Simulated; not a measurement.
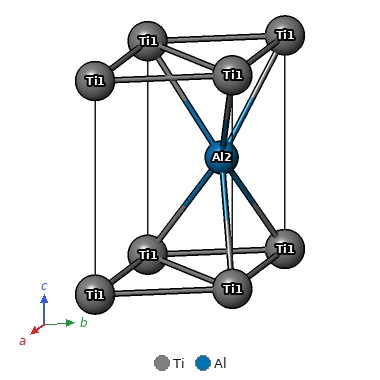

The system is TiAl (P-6m2, No. 187; 2 atoms in the cell); the picture shows the reference structure. 
- The energy is mapped over volume and a fixed ferromagnetic moment.
- Coordinates scanned: (1) volume per atom; (2) total spin moment of the cell, held fixed.
- Nothing is relaxed (shape and fractional coordinates fixed).
- The scan uses a 7 × 9 grid.
- Points are written as (first, second).
- Energies: meV/atom, counted from the lowest grid point.
- The moment is held fixed and parallel; antiferromagnetic orders weren't tried.
- Computed with an electronic-structure code, DFT PBEsol, scalar-relativistic, plane waves, PAW. Settings: cutoff 520 eV, k-mesh 21×21×12 in the order of the run's cell vectors, gaussian smearing 0.15 eV.

Its coordinates:

```xyz
2
Lattice="2.8475 0.0000 0.0000 -1.4238 2.4660 0.0000 0.0000 0.0000 4.6192" Properties=species:S:1:pos:R:3 pbc="T T T"
Ti    0.0000    0.0000    0.0000
Al    0.0000    1.6440    2.3096
```

Range: volume per atom from 14.27 to 18.16 Å³; total spin moment of the cell, held fixed from 0.000 to 1.000 μB.

Predict the map.

Answer. The lowest grid point is at (16.22 Å³, 0.000 μB). It lies on the edge of the map, which is a mirror line here (the non-magnetic state). The highest grid point, (14.27 Å³, 1.000 μB), lies 152 meV/atom above the lowest.

| second ↓, first → | 14.27 | 14.92 | 15.57 | 16.22 | 16.87 | 17.52 | 18.16 |
| --- | --- | --- | --- | --- | --- | --- | --- |
| 1.000 | 152 | 88 | 53 | 39 | 44 | 65 | 98 |
| 0.875 | 136 | 74 | 39 | 26 | 32 | 54 | 87 |
| 0.750 | 124 | 63 | 29 | 17 | 24 | 46 | 80 |
| 0.625 | 115 | 54 | 21 | 10 | 17 | 40 | 75 |
| 0.500 | 109 | 49 | 16 | 6 | 13 | 36 | 71 |
| 0.375 | 105 | 45 | 13 | 3 | 11 | 34 | 70 |
| 0.250 | 102 | 43 | 11 | 1 | 9 | 33 | 68 |
| 0.125 | 101 | 42 | 10 | 0 | 9 | 32 | 68 |
| 0.000 | 101 | 42 | 10 | 0 | 8 | 32 | 68 |

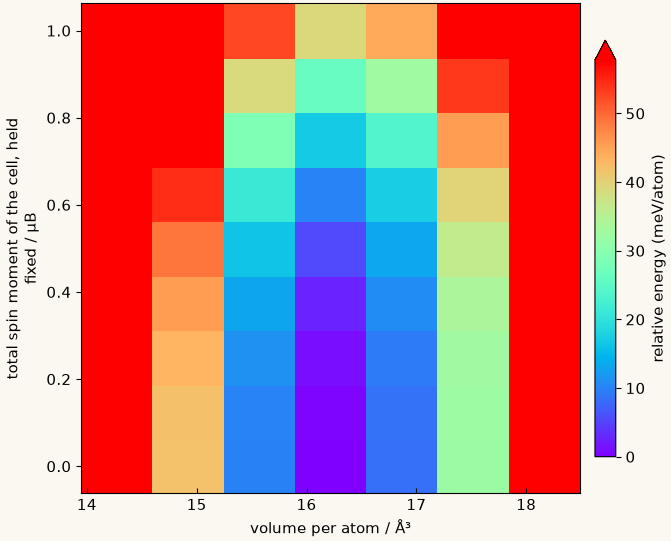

The picture shows one coloured cell a grid point, one colour for all values above the top of the scale.

The whole map (63 points run) took 28 min on 2 threads of Arm Neoverse V1 (shared host).

PAW datasets: the set soft_1.
